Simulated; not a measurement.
Take the following structure.

```yaml
crystal:
  lattice:
    - [4.05025, 0.00000, 0.00000]
    - [0.00000, 5.72791, 0.00000]
    - [0.00000, 0.00000, 25.12561]
  atoms:
    - { symbol: Al, position: [0.50000, 0.50000, 0.29850] }
    - { symbol: As, position: [0.00000, 0.75000, 0.29850] }
    - { symbol: Al, position: [0.00000, 0.00000, 0.37910] }
    - { symbol: As, position: [0.50000, 0.25000, 0.37910] }
    - { symbol: Al, position: [0.50000, 0.50000, 0.45970] }
    - { symbol: As, position: [0.00000, 0.75000, 0.45970] }
    - { symbol: Al, position: [0.00000, 0.00000, 0.54030] }
    - { symbol: As, position: [0.50000, 0.25000, 0.54030] }
    - { symbol: Al, position: [0.50000, 0.50000, 0.62090] }
    - { symbol: As, position: [0.00000, 0.75000, 0.62090] }
    - { symbol: Al, position: [0.00000, 0.00000, 0.70150] }
    - { symbol: As, position: [0.50000, 0.25000, 0.70150] }
```

### Say what kind of structure these coordinates give.

Its composition is AlAs. The cell comprises 6 formula units: 6 Al, 6 As. Al takes three kinds of site: two a cell with three As in a trigonal pyramidal arrangement at 2.48 Å; two a cell with four As in a tetrahedral arrangement at 2.48 Å; two a cell with four As in a tetrahedral arrangement at 2.48 Å. As takes three kinds of site: two a cell with three Al in a trigonal pyramidal arrangement at 2.48 Å; two a cell with four Al in a tetrahedral arrangement at 2.48 Å; two a cell with four Al in a tetrahedral arrangement at 2.48 Å. The contacts within bonding distance build AlAs layers parallel to (001).

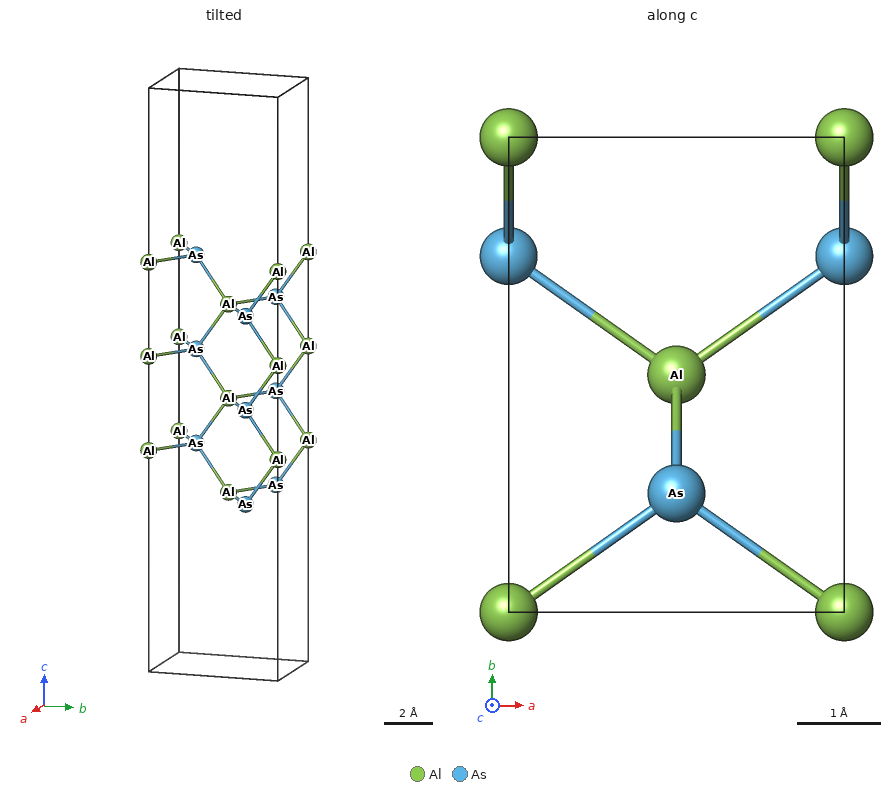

The crystal in a ball-and-stick representation, seen slightly off an axis and along the c axis. The lines enclose the simulation cell; boundary atoms appear with their images. Colours: aluminium green, arsenic blue.

The structure was taken from a structure based on an entry of the Materials Project, from which, or from its relaxed cell, a slab was cut. Earlier steps of the study may have refined or changed the cell and positions. The program was used for an electronic-structure calculation on it.

At this level of theory the cell isn't at rest (force components up to 1.4 eV/Å), so its distances can differ from those at equilibrium, the more so the softer the solid.

The PBE single point behind this (12 atoms in its input) needed 19 s of wall time on 4 threads of Intel Xeon Platinum 8259CL (Skylake/Cascade Lake), with a peak memory of 1.3 GiB. The command was `dft run input.yaml --threads 4 --pin off --max-ram 8192MiB --backend cpu --events-out ev --progress --plain --runs-dir out`. The host was shared, and the program was a development build.
